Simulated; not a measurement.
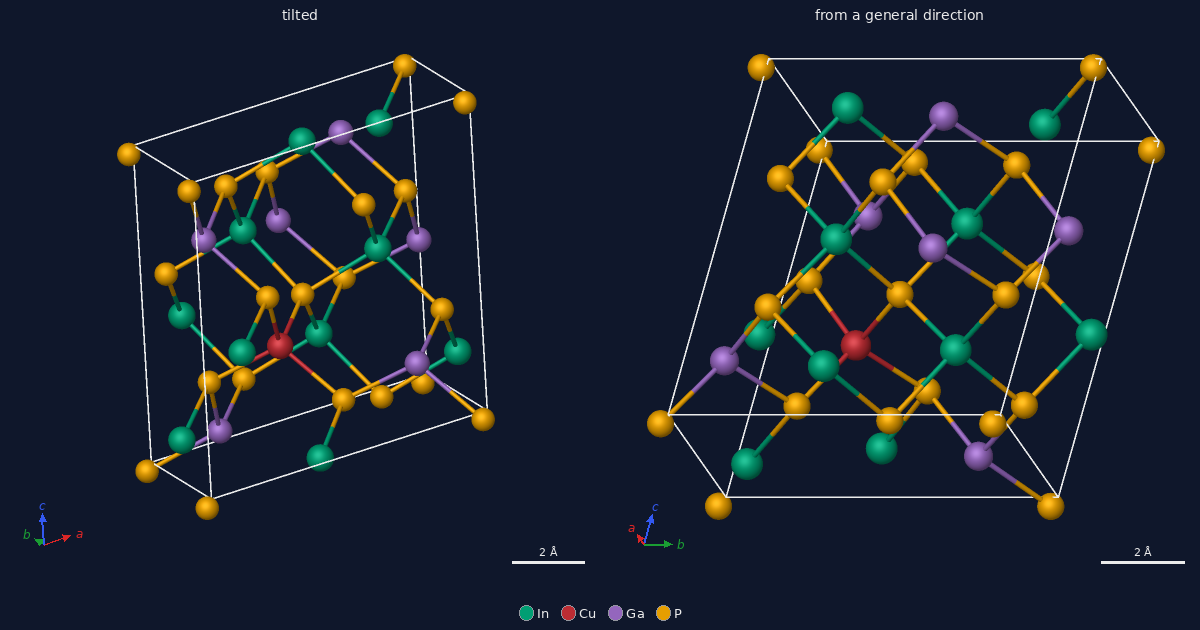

Structure drawing (ball-and-stick), viewed slightly off an axis and from a general direction. The lines enclose the supercell; boundary atoms appear with their images. The host is InGaP₂, in a cell of 28 sites, and the cell carries a charge of -1.

Which defect is modelled here, and what are its neighbours?

Answer. Copper on a gallium site (a substitutional impurity). It is bonded to four P in a tetrahedral arrangement at about 2.3 to 2.4 Å.

Computational set-up: unnamed code, DFT PBE, scalar-relativistic, plane waves, PAW, a kinetic-energy cutoff of 420 eV, 2×2×2 k-mesh, Gaussian smearing of 0.01 eV, collinear spins.

Is the defect magnetic?

Answer. Yes, a net moment of 1.0 μB per cell in this solution.

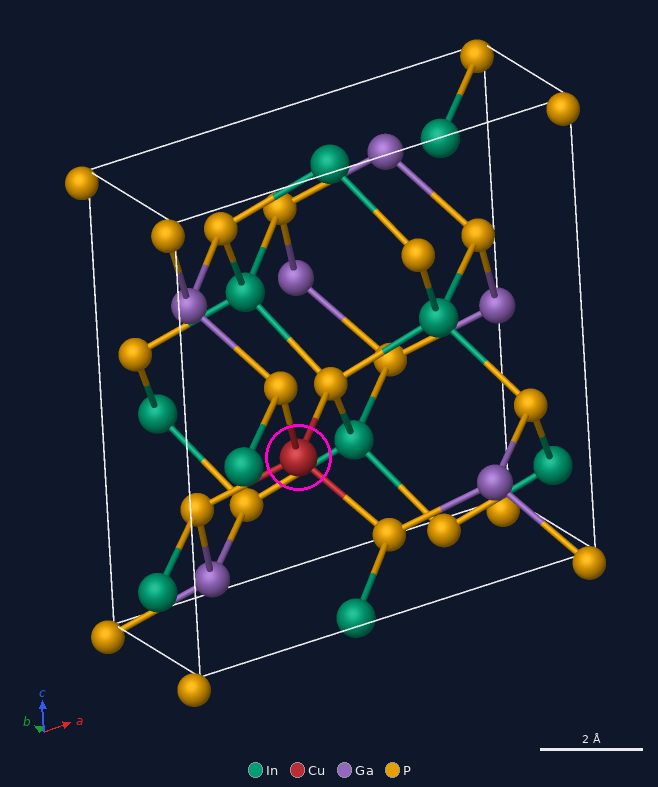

The same cell with a ring at the defect's site.

The atoms were relaxed in the host's cell with the program, DFT PBE, scalar-relativistic, plane waves, PAW.

The PBE relaxation behind this (28 atoms in its input) needed 85 s on 4 threads of AMD EPYC 9R45 (Zen 5), with a peak memory of 2.5 GiB. The command was `dft run input.yaml --threads 4 --pin off --max-ram 10240MiB --backend cpu --events-out ev --progress --plain --runs-dir out`. The machine was shared, and the program was a development build.
